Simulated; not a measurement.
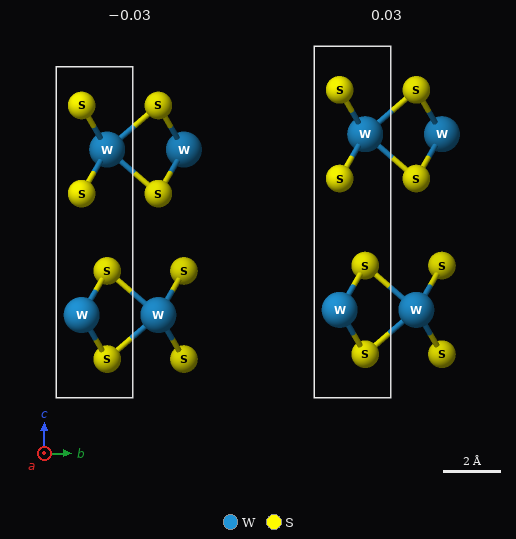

Solid WS$_{2}$ (set up in P6_3/mmc), under strain along c alone (the other axes held, atoms relaxed), with energies (extrapolated to zero smearing) counted from the relaxed crystal, which is the row at zero. The picture shows the first and the last member. A ball-and-stick model of the cell of the calculation, repeated 1 × 2 × 1 with one cell outlined, seen along the a axis.

Computed with an electronic-structure code: DFT PBE+D3(BJ), scalar-relativistic, plane waves, PAW. Settings: plane-wave cutoff 420 eV; k-point mesh 12 × 12 × 4; occupations gaussian; smearing width 0.02 eV; no spin polarisation; atoms relaxed in a fixed cell; force threshold 0.008 eV/Å.

```
strain  energy (meV/atom)  a (Å)   c (Å)  band gap (eV)
 −0.03               3.73  3.154  11.782           0.71
 −0.02                  ?      ?       ?              ?
 −0.01               0.34  3.154  12.024           0.83
   0.0               0.00  3.154  12.146           0.88
  0.01               0.37  3.154  12.267           0.94
  0.02               1.31  3.154  12.389           0.99
  0.03               2.74  3.154  12.510           1.05
```

One row is withheld. What does the calculation give there?

Answer. A parabola through three neighbouring rows (−0.03, −0.01, 0.0) gives, with Lagrange weights, (0.3333)(3.73) + (1.0000)(0.34) + (−0.3333)(0.00) = 1.58 meV/atom. The calculation gives 1.53 meV/atom (a = 3.154 Å, c = 11.903 Å). The estimate is 0.05 meV/atom too high. For the gap a parabola through the rows −0.03, −0.01, 0.0 gives 0.77 eV, and the calculation 0.77 eV (semilocal gaps, lower than measured ones as a rule). From the first member to the last: S–W 2.404 → 2.410 Å.

The whole series:

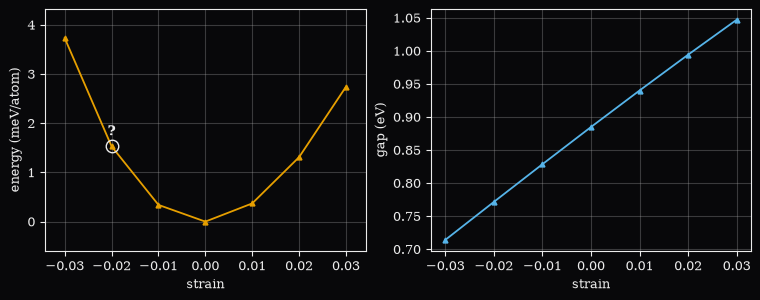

Wall-clock times with 6 atoms in the input, where recorded: PBE+D3(BJ) single point, 5.8 s on one thread of Intel Xeon 6975P-C (Granite Rapids); PBE+D3(BJ) relaxation (6 runs), 55 to 70 s each on one thread of Intel Xeon Platinum 8259CL (Skylake/Cascade Lake). Launch command: `dft run input.yaml --threads 1 --pin off --max-ram 2560MiB --backend cpu --events-out ev --progress --plain --runs-dir out`. The times give a sense of scale, and aren't a controlled comparison. The hosts were shared, and the program was a development build.
